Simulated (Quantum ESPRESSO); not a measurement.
# Molecular dynamics of CO2 (part 4 of 4)

The same run, continued: CO2 (P1, 6 atoms in the cell); Kohn-Sham DFT of a periodic cell, revPBE, GBRV 1.5 PBE, no spin polarisation (Quantum ESPRESSO 7.5); cutoff 612.26 eV, 4×4×5 k-mesh, methfessel-paxton of 0.2 eV. The structure derives from a Materials Project entry.

Geometry of the input (Å; fractional positions):
```
-1.9747  1.9747  3.0141
1.9747  -1.9747  3.0141
1.9747  1.9747  -3.0141
C  0.7521  0.2705  0.5051
C  0.0021  0.0205  0.0051
O  0.7119  0.1455  0.0899
O  0.0299  0.5225  0.8896
O  0.3771  0.3107  0.4203
O  0.8771  0.9803  0.5899
```

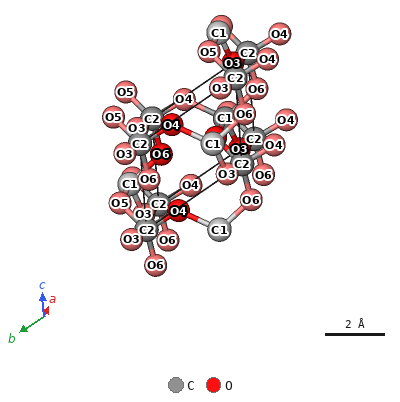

The geometry at step 10 of the log (ball-and-stick view of the cell of the calculation, seen at an oblique angle; neighbours outside the cell are drawn fainter; atoms are numbered from 1 in the order of the input).

## The program's output, continued
```
   -18.1974 -15.6336 -14.0655 -13.4569  -7.7893  -4.8223  -3.5154  -2.7131
     0.4459   1.1216   2.1473   2.7541   3.5283   4.4095   4.6475   4.8047
    13.0285  13.4187  14.0675  15.3390  17.3665  17.8118  19.3831  19.9700

          k = 0.4162-0.1040-0.3408 (  1618 PWs)   bands (ev):

   -17.8805 -16.4319 -13.6851 -13.3945  -7.2505  -5.2142  -3.6863  -2.6264
     0.7899   1.1894   1.8627   2.6764   3.1806   3.9534   4.7079   5.1872
    12.6305  13.5898  14.4034  15.4315  17.7028  18.4868  19.1700  19.9637

          k = 0.2601-0.5202-0.1704 (  1617 PWs)   bands (ev):

   -18.0471 -15.7050 -14.2009 -13.5616  -7.7048  -4.8633  -3.4295  -2.5553
     0.1236   1.0493   2.1707   3.1343   3.8172   4.1645   4.6587   4.8441
    12.9658  13.4277  14.1354  15.5278  17.0592  17.6946  19.6280  19.9131

          k = 0.4682-0.3121-0.1704 (  1624 PWs)   bands (ev):

   -17.8089 -16.3037 -13.9302 -13.4846  -7.2136  -5.5156  -3.4443  -2.4358
     0.1857   1.1211   2.5204   2.7547   3.6618   4.1928   4.5300   4.9505
    12.9336  13.3348  14.1620  15.7527  17.0737  18.1408  19.5588  19.8912

          k = 0.6763-0.1040-0.1704 (  1617 PWs)   bands (ev):

   -17.5761 -16.6896 -13.8638 -13.5598  -6.5090  -5.4592  -3.4806  -2.7177
     0.6507   1.1137   1.7972   2.7193   2.9921   4.0877   4.7731   4.9718
    12.7150  13.4467  14.4983  15.6435  17.5396  18.4821  19.3307  20.0490

          k =-0.1561-0.9364-0.1704 (  1602 PWs)   bands (ev):

   -17.8716 -16.1546 -14.0251 -13.7179  -6.6480  -4.9872  -3.3136  -3.0046
     1.0304   1.4594   1.6125   2.2043   2.8502   3.7905   4.8208   4.9984
    12.9607  13.6427  14.5784  15.2118  17.2420  18.0093  19.2921  19.8265

          k = 0.0520-0.7283-0.1704 (  1611 PWs)   bands (ev):

   -18.0656 -15.6061 -14.3158 -13.6822  -7.4126  -4.0560  -3.8508  -2.8093
     0.6407   1.0889   1.8388   2.4701   3.3553   4.0880   4.7267   5.0035
    12.8721  13.6276  14.3597  15.4844  17.1699  17.5587  19.5399  19.9992

          k =-0.5202-0.5202-0.6816 (  1612 PWs)   bands (ev):

   -17.6298 -16.3692 -14.1029 -13.5850  -7.1714  -5.6179  -3.0013  -2.3906
     0.3099   0.6417   2.2813   2.5726   4.3012   4.4268   4.5983   4.7657
    13.0557  13.6245  13.8885  15.7498  16.6656  17.6918  19.9867  20.2415

          k =-0.3121-0.3121-0.6816 (  1622 PWs)   bands (ev):

   -17.5993 -16.3949 -14.1629 -13.6862  -6.7444  -5.2467  -3.1845  -2.6435
     0.4158   0.7211   1.9569   2.4890   3.9187   4.1601   4.6369   4.9659
    13.0083  13.4640  14.1948  15.7540  16.8643  17.7930  19.9205  20.4438

          k =-0.1040-0.1040-0.6816 (  1636 PWs)   bands (ev):

   -17.5668 -16.4541 -14.2283 -13.7534  -6.1466  -4.9864  -3.3537  -2.8920
     1.1156   1.2907   1.7432   2.2655   2.7551   3.0230   4.9043   5.1615
    13.0910  13.5632  14.7049  15.4877  17.0071  17.7863  19.0406  20.3345

     the Fermi energy is    11.6057 ev

!    total energy              =    -152.01022037 Ry
     estimated scf accuracy    <          9.0E-09 Ry
     smearing contrib. (-TS)   =       0.00000000 Ry
     internal energy E=F+TS    =    -152.01022037 Ry

     convergence has been achieved in   5 iterations

     Forces acting on atoms (cartesian axes, Ry/au):

     atom    1 type  1   force =     0.02979364    0.02016330   -0.03984667
     atom    2 type  1   force =    -0.02961593    0.03474480    0.06293552
     atom    3 type  2   force =    -0.02752922   -0.08306278    0.00405799
     atom    4 type  2   force =     0.15440403    0.00084507    0.11521269
     atom    5 type  2   force =    -0.07517523   -0.05967460   -0.04931632
     atom    6 type  2   force =    -0.05187728    0.08698421   -0.09304321

     Total force =     0.290302     Total SCF correction =     0.000194

     Entering Dynamics:    iteration =    20
                           time      =   0.0387 pico-seconds

     Soft (Berendsen) velocity rescaling

ATOMIC_POSITIONS (crystal)
C                0.7464098235        0.2560081080        0.4960313819
C               -0.0102756048       -0.0008657552        0.0002235457
O                0.7214487807        0.1187425990        0.0900786430
O                0.0396223313        0.5887791755        0.8914729997
O                0.3780359415        0.3093303014        0.4289909323
O                0.8702750130        0.9690633263        0.5897173728

     kinetic energy (Ekin) =           0.04494810 Ry
     temperature           =         946.23244581 K
     Ekin + Etot (const)   =        -151.96527228 Ry

     Linear momentum :   -0.0000000000    0.0000000000   -0.0000000000

     The maximum number of steps has been reached.

     End of molecular dynamics calculation

     diffusion coefficients :
     atom     1   D =       0.00000102 cm^2/s
     atom     2   D =       0.00000360 cm^2/s
     atom     3   D =       0.00000562 cm^2/s
     atom     4   D =       0.00003230 cm^2/s
     atom     5   D =       0.00000059 cm^2/s
     atom     6   D =       0.00000131 cm^2/s

     < D > =       0.00000741 cm^2/s

=------------------------------------------------------------------------------=
   JOB DONE.
=------------------------------------------------------------------------------=
```

## Trajectory as extended XYZ (Å, eV, eV/Å), 20 frames, from step=0 to step=19
```
6
Lattice="-1.9747 1.9747 3.0141 1.9747 -1.9747 3.0141 1.9747 1.9747 -3.0141" Properties=species:S:1:pos:R:3:forces:R:3 step=0 time_fs=0.0 energy=-2065.63677 temperature=600.0
C     0.0465    1.9484    1.5596   -6.1743  -5.1527  -4.8146
C     0.0465   -0.0263    0.0526    1.5664  -0.9715   0.9087
O    -0.9408    1.2959    2.3131   -1.9133  -0.1505   0.4106
O     2.7294    0.7841   -1.0165   12.9540   4.6358  10.5419
O     0.6990    0.9610    0.8061   -1.1352  -0.8090  -1.4885
O     1.3688    0.9610    3.8202   -5.2976   2.4478  -5.5581
6
Lattice="-1.9747 1.9747 3.0141 1.9747 -1.9747 3.0141 1.9747 1.9747 -3.0141" Properties=species:S:1:pos:R:3:forces:R:3 step=1 time_fs=1.9 energy=-2065.93419 temperature=1010.3
C     0.0347    1.9440    1.5843   -4.8386  -3.9325  -4.9367
C     0.0473   -0.0263    0.0487    1.3371  -0.8626   1.2486
O    -0.9410    1.2836    2.2998   -1.8759   0.0886   0.4644
O     2.7328    0.7948   -0.9971   11.5053   3.0202   9.4033
O     0.6976    0.9541    0.7939   -1.0472  -0.2759  -1.1320
O     1.3752    0.9730    3.8107   -5.0807   1.9623  -5.0477
6
Lattice="-1.9747 1.9747 3.0141 1.9747 -1.9747 3.0141 1.9747 1.9747 -3.0141" Properties=species:S:1:pos:R:3:forces:R:3 step=2 time_fs=3.9 energy=-2066.76810 temperature=2068.3
C     0.0083    1.9277    1.5941   -1.2532  -0.2351  -3.7772
C     0.0521   -0.0290    0.0486    0.5730  -0.5124   1.1204
O    -0.9453    1.2714    2.2876   -1.7261   0.2718   0.4186
O     2.7622    0.8123   -0.9565    7.3609  -0.9687   6.4441
O     0.6938    0.9466    0.7791   -0.8651   0.4398  -0.5621
O     1.3702    0.9894    3.7898   -4.0894   1.0046  -3.6437
6
Lattice="-1.9747 1.9747 3.0141 1.9747 -1.9747 3.0141 1.9747 1.9747 -3.0141" Properties=species:S:1:pos:R:3:forces:R:3 step=3 time_fs=5.8 energy=-2067.36989 temperature=2594.2
C    -0.0207    1.9114    1.5921    1.5499   2.2451  -2.8310
C     0.0584   -0.0330    0.0518   -0.3599  -0.0057   0.5814
O    -0.9534    1.2603    2.2768   -1.5025   0.4338   0.3280
O     2.8071    0.8269   -0.9030    3.8437  -3.6806   3.6993
O     0.6882    0.9404    0.7636   -0.5631   1.1599   0.1251
O     1.3561    1.0073    3.7616   -2.9681  -0.1526  -1.9029
6
Lattice="-1.9747 1.9747 3.0141 1.9747 -1.9747 3.0141 1.9747 1.9747 -3.0141" Properties=species:S:1:pos:R:3:forces:R:3 step=4 time_fs=7.7 energy=-2067.64841 temperature=2580.1
C    -0.0430    1.9031    1.5818    2.8297   3.0081  -2.1685
C     0.0632   -0.0368    0.0566   -1.1557   0.5670  -0.2442
O    -0.9643    1.2510    2.2675   -1.0853   0.6727   0.1527
O     2.8572    0.8321   -0.8450    1.6087  -4.7002   1.6529
O     0.6818    0.9372    0.7496   -0.1572   1.7429   0.8296
O     1.3364    1.0236    3.7312   -2.0402  -1.2905  -0.2224
6
Lattice="-1.9747 1.9747 3.0141 1.9747 -1.9747 3.0141 1.9747 1.9747 -3.0141" Properties=species:S:1:pos:R:3:forces:R:3 step=5 time_fs=9.7 energy=-2067.75576 temperature=2333.6
C    -0.0550    1.9045    1.5658    2.9506   2.7287  -1.5499
C     0.0641   -0.0386    0.0602   -1.7008   1.0933  -1.1536
O    -0.9767    1.2440    2.2594   -0.4665   1.0255  -0.0960
O     2.9070    0.8263   -0.7880    0.2000  -4.7086   0.1204
O     0.6755    0.9382    0.7386    0.2868   2.1100   1.4593
O     1.3136    1.0357    3.7027   -1.2702  -2.2488   1.2198
6
Lattice="-1.9747 1.9747 3.0141 1.9747 -1.9747 3.0141 1.9747 1.9747 -3.0141" Properties=species:S:1:pos:R:3:forces:R:3 step=6 time_fs=11.6 energy=-2067.79839 temperature=2045.8
C    -0.0571    1.9140    1.5464    2.3979   1.9648  -0.9446
C     0.0598   -0.0369    0.0601   -1.9983   1.4372  -1.8879
O    -0.9892    1.2399    2.2516    0.2013   1.4156  -0.3181
O     2.9533    0.8103   -0.7353   -0.7784  -4.1388  -1.0886
O     0.6704    0.9440    0.7317    0.6818   2.2090   1.9150
O     1.2898    1.0417    3.6792   -0.5042  -2.8877   2.3242
6
Lattice="-1.9747 1.9747 3.0141 1.9747 -1.9747 3.0141 1.9747 1.9747 -3.0141" Properties=species:S:1:pos:R:3:forces:R:3 step=7 time_fs=13.5 energy=-2067.82401 temperature=1788.7
C    -0.0518    1.9286    1.5256    1.5528   1.0569  -0.4172
C     0.0498   -0.0310    0.0543   -2.0259   1.4613  -2.2008
O    -1.0003    1.2393    2.2438    0.7608   1.7368  -0.4229
O     2.9943    0.7862   -0.6891   -1.6089  -3.1492  -2.1233
O     0.6672    0.9542    0.7297    0.9567   2.0241   2.1193
O     1.2666    1.0407    3.6628    0.3646  -3.1299   3.0449
6
Lattice="-1.9747 1.9747 3.0141 1.9747 -1.9747 3.0141 1.9747 1.9747 -3.0141" Properties=species:S:1:pos:R:3:forces:R:3 step=8 time_fs=15.5 energy=-2067.83210 temperature=1554.0
C    -0.0423    1.9454    1.5051    0.6398   0.1919  -0.0084
C     0.0345   -0.0212    0.0423   -1.6369   1.0435  -1.9175
O    -1.0089    1.2426    2.2355    1.1461   1.9212  -0.3909
O     3.0286    0.7568   -0.6511   -2.5483  -1.7608  -3.1283
O     0.6664    0.9683    0.7327    1.0861   1.5976   2.0515
O     1.2461    1.0328    3.6545    1.3133  -2.9934   3.3936
6
Lattice="-1.9747 1.9747 3.0141 1.9747 -1.9747 3.0141 1.9747 1.9747 -3.0141" Properties=species:S:1:pos:R:3:forces:R:3 step=9 time_fs=17.4 energy=-2067.78711 temperature=1291.5
C    -0.0315    1.9616    1.4860   -0.2291  -0.5265   0.2828
C     0.0153   -0.0089    0.0254   -0.6170   0.1139  -0.9932
O    -1.0143    1.2501    2.2270    1.3624   1.9432  -0.2469
O     3.0547    0.7254   -0.6228   -3.8173   0.0120  -4.2190
O     0.6681    0.9850    0.7400    1.0912   1.0244   1.7566
O     1.2298    1.0186    3.6544    2.2098  -2.5670   3.4198
6
Lattice="-1.9747 1.9747 3.0141 1.9747 -1.9747 3.0141 1.9747 1.9747 -3.0141" Properties=species:S:1:pos:R:3:forces:R:3 step=10 time_fs=19.4 energy=-2067.67740 temperature=1001.3
C    -0.0221    1.9751    1.4690   -0.9705  -1.0287   0.4947
C    -0.0045    0.0029    0.0065    1.0121  -1.1820   0.3565
O    -1.0162    1.2615    2.2184    1.4212   1.7966  -0.0121
O     3.0707    0.6961   -0.6058   -5.3697   1.9507  -5.3172
O     0.6722    1.0030    0.7509    1.0079   0.4010   1.3058
O     1.2196    0.9996    3.6620    2.8991  -1.9376   3.1723
6
Lattice="-1.9747 1.9747 3.0141 1.9747 -1.9747 3.0141 1.9747 1.9747 -3.0141" Properties=species:S:1:pos:R:3:forces:R:3 step=11 time_fs=21.3 energy=-2067.60387 temperature=830.9
C    -0.0161    1.9849    1.4544   -1.4502  -1.2682   0.7245
C    -0.0202    0.0106   -0.0102    2.5620  -2.2384   1.5020
O    -1.0149    1.2763    2.2103    1.2944   1.4792   0.3155
O     3.0736    0.6727   -0.6017   -6.5187   3.3973  -5.9211
O     0.6783    1.0209    0.7641    0.8419  -0.2521   0.7271
O     1.2166    0.9772    3.6764    3.2706  -1.1177   2.6521
6
Lattice="-1.9747 1.9747 3.0141 1.9747 -1.9747 3.0141 1.9747 1.9747 -3.0141" Properties=species:S:1:pos:R:3:forces:R:3 step=12 time_fs=23.2 energy=-2067.71817 temperature=951.7
C    -0.0147    1.9904    1.4426   -1.4933  -1.2535   1.1045
C    -0.0276    0.0112   -0.0218    2.9636  -2.2783   1.7072
O    -1.0107    1.2938    2.2032    0.9328   0.9868   0.7414
O     3.0616    0.6580   -0.6112   -6.2434   3.5957  -5.3714
O     0.6861    1.0375    0.7784    0.5790  -0.9936   0.0059
O     1.2210    0.9532    3.6962    3.2614  -0.0570   1.8124
6
Lattice="-1.9747 1.9747 3.0141 1.9747 -1.9747 3.0141 1.9747 1.9747 -3.0141" Properties=species:S:1:pos:R:3:forces:R:3 step=13 time_fs=25.2 energy=-2067.97249 temperature=1229.8
C    -0.0179    1.9920    1.4344   -0.9995  -1.0939   1.6685
C    -0.0258    0.0049   -0.0278    2.0804  -1.3163   0.9936
O    -1.0045    1.3131    2.1980    0.3381   0.3293   1.2357
O     3.0359    0.6518   -0.6325   -4.4774   2.6535  -3.7336
O     0.6949    1.0514    0.7924    0.2350  -1.8225  -0.8042
O     1.2326    0.9297    3.7195    2.8233   1.2498   0.6400
6
Lattice="-1.9747 1.9747 3.0141 1.9747 -1.9747 3.0141 1.9747 1.9747 -3.0141" Properties=species:S:1:pos:R:3:forces:R:3 step=14 time_fs=27.1 energy=-2068.14922 temperature=1343.6
C    -0.0239    1.9902    1.4315   -0.0531  -0.9515   2.2504
C    -0.0178   -0.0051   -0.0307    0.8551  -0.1473   0.1385
O    -0.9977    1.3324    2.1958   -0.3913  -0.4309   1.7114
O     3.0011    0.6518   -0.6615   -2.2331   1.4537  -1.8149
O     0.7040    1.0606    0.8039   -0.1548  -2.5845  -1.5371
O     1.2502    0.9100    3.7434    1.9772   2.6605  -0.7484
6
Lattice="-1.9747 1.9747 3.0141 1.9747 -1.9747 3.0141 1.9747 1.9747 -3.0141" Properties=species:S:1:pos:R:3:forces:R:3 step=15 time_fs=29.0 energy=-2068.16361 temperature=1219.7
C    -0.0298    1.9857    1.4356    1.0479  -0.8587   2.5614
C    -0.0077   -0.0150   -0.0330   -0.0013   0.6630  -0.2715
O    -0.9922    1.3497    2.1975   -1.0914  -1.1780   2.0441
O     2.9630    0.6552   -0.6930   -0.2967   0.5907  -0.2119
O     0.7122    1.0635    0.8114   -0.5762  -3.0896  -2.0358
O     1.2714    0.8973    3.7643    0.9176   3.8727  -2.0863
6
Lattice="-1.9747 1.9747 3.0141 1.9747 -1.9747 3.0141 1.9747 1.9747 -3.0141" Properties=species:S:1:pos:R:3:forces:R:3 step=16 time_fs=31.0 energy=-2068.10849 temperature=1025.9
C    -0.0322    1.9788    1.4471    1.8797  -0.6535   2.3358
C     0.0018   -0.0224   -0.0360   -0.4334   1.0453  -0.1488
O    -0.9895    1.3633    2.2038   -1.5843  -1.7833   2.1024
O     2.9265    0.6596   -0.7232    1.1939   0.1240   0.9791
O     0.7187    1.0593    0.8139   -1.0176  -3.2348  -2.2388
O     1.2934    0.8940    3.7793   -0.0382   4.5023  -3.0297
6
Lattice="-1.9747 1.9747 3.0141 1.9747 -1.9747 3.0141 1.9747 1.9747 -3.0141" Properties=species:S:1:pos:R:3:forces:R:3 step=17 time_fs=32.9 energy=-2068.09308 temperature=920.2
C    -0.0288    1.9704    1.4651    2.1063  -0.2294   1.4932
C     0.0096   -0.0262   -0.0392   -0.6259   1.1256   0.3562
O    -0.9905    1.3722    2.2145   -1.7141  -2.1515   1.7858
O     2.8945    0.6641   -0.7497    2.3534  -0.0629   1.8607
O     0.7225    1.0480    0.8112   -1.4382  -3.0021  -2.1522
O     1.3142    0.9011    3.7867   -0.6814   4.3203  -3.3437
6
Lattice="-1.9747 1.9747 3.0141 1.9747 -1.9747 3.0141 1.9747 1.9747 -3.0141" Properties=species:S:1:pos:R:3:forces:R:3 step=18 time_fs=34.8 energy=-2068.13922 temperature=918.9
C    -0.0192    1.9616    1.4868    1.6678   0.2457   0.2423
C     0.0151   -0.0265   -0.0413   -0.7214   1.0437   1.0264
O    -0.9953    1.3759    2.2288   -1.4012  -2.2560   1.0811
O     2.8692    0.6683   -0.7708    3.2818  -0.0694   2.5225
O     0.7229    1.0304    0.8038   -1.7700  -2.4173  -1.8107
O     1.3325    0.9177    3.7863   -1.0570   3.4533  -3.0617
6
Lattice="-1.9747 1.9747 3.0141 1.9747 -1.9747 3.0141 1.9747 1.9747 -3.0141" Properties=species:S:1:pos:R:3:forces:R:3 step=19 time_fs=36.8 energy=-2068.20441 temperature=946.2
C    -0.0049    1.9538    1.5085    0.7660   0.5184  -1.0245
C     0.0183   -0.0236   -0.0402   -0.7615   0.8933   1.6181
O    -1.0032    1.3744    2.2450   -0.7078  -2.1356   0.1043
O     2.8523    0.6722   -0.7855    3.9699   0.0217   2.9622
O     0.7193    1.0079    0.7925   -1.9328  -1.5343  -1.2680
O     1.3478    0.9415    3.7789   -1.3338   2.2365  -2.3922
```

## Key numbers

- outcome: finished
- mean temperature over the second half: 1039 K
- trajectory: 20 frames kept, 36.767 fs
- space group of the start (tolerance 0.01 Å): P1 (1)
- electrons treated: 32
- potential energy (free energy of the electrons) (last step): −2068.2044 eV
- Fermi energy (last step): 11.606 eV
- gap on the k-point mesh (last step): 7.32 eV
- final volume (last step): 47.01 Å³
- largest force (length of the vector) (last step): 4.953 eV/Å
- hardware: 1 thread of Intel Xeon (Granite Rapids), 16 GiB of memory available, shared host
- wall time: 3.5 min
- peak memory: 0.15 GiB

## Notes

Further notes kept with the run: potentials made for another functional. Points of doubt noted for this run: coarse mesh; potentials made for another functional. So short a trajectory is not equilibrated.
